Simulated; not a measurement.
Consider Mn3Pd5.

Space group Cmmm; spin-polarised. Net moment 13.5 μB in the 8-atom cell of the calculation; not all magnetic orders were tried. Another magnetic order may lie lower. The cell comes from a database of computed structures, not from a measurement.

```xyz
16
Lattice="7.1691 0.0000 0.0000 0.0000 8.1679 0.0000 0.0000 0.0000 4.0991" Properties=species:S:1:pos:R:3 pbc="T T T"
Mn    0.0000    0.0000    0.0000
Mn    3.5846    4.0840    0.0000
Mn    0.0000    5.9163    2.0496
Mn    3.5846    1.8324    2.0496
Mn    0.0000    2.2516    2.0496
Mn    3.5846    6.3355    2.0496
Pd    0.0000    4.0840    0.0000
Pd    3.5846    0.0000    0.0000
Pd    1.7923    6.1259    0.0000
Pd    5.3768    2.0420    0.0000
Pd    1.7923    2.0420    0.0000
Pd    5.3768    6.1259    0.0000
Pd    1.6023    0.0000    2.0496
Pd    5.1869    4.0840    2.0496
Pd    1.9823    4.0840    2.0496
Pd    5.5668    0.0000    2.0496
```

The calculation used an electronic-structure code, DFT PBE, scalar-relativistic, plane waves, PAW.

> How does the converged density differ from a superposition of free atoms?

Mn–Pd (2.60 Å): Δρ is +0.05 e/Å³ at the midpoint.
- Pd–Pd (2.72 Å): Δρ is +0.05 e/Å³ at the midpoint.
- Mn–Mn (3.04 Å): Δρ is about zero at the midpoint.
- Over the whole cell, outside the masked cores, the largest gain, 0.05 e/Å³, lies 1.6 Å from a palladium nucleus and 2.0 Å from a manganese one, and the largest loss lies at the edge of the masked core of Pd.
- The rearranged charge, half the integral of |Δρ|, is about 0.29 e an atom.

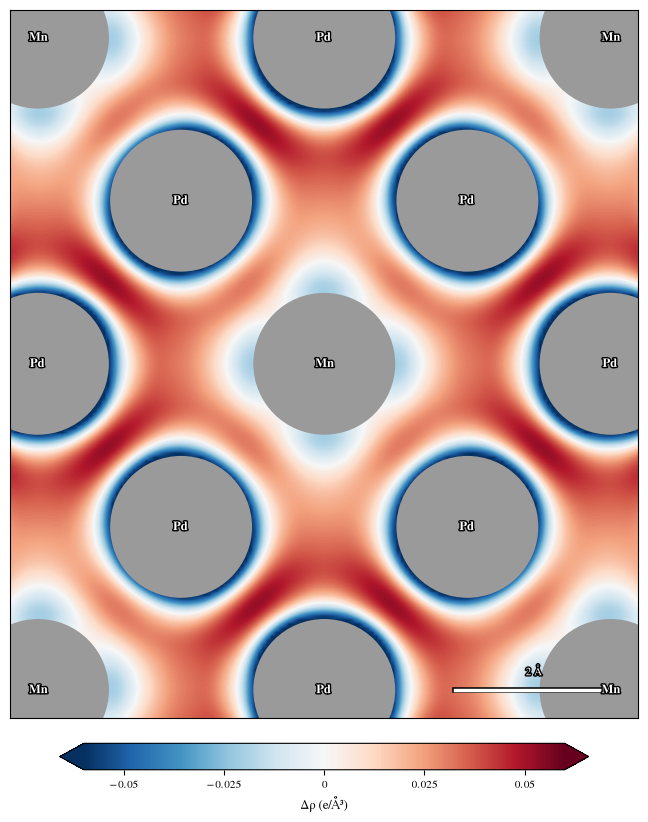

Computed deformation density: a map on the (001) plane of the conventional cell, with grey discs over the atomic cores.

Cores are masked to 0.9 Å (Mn) and 0.9 Å (Pd).

The plotted fields are those of the smooth pseudo-waves, so they aren't physical inside the PAW spheres.

Caution: this solution isn't shown to be the electronic ground state.

The run took 96 s on 2 threads of Intel(R) Xeon(R) Platinum 8375C CPU @ 2.90GHz (Ice Lake) (shared host), peak memory 1.2 GiB.
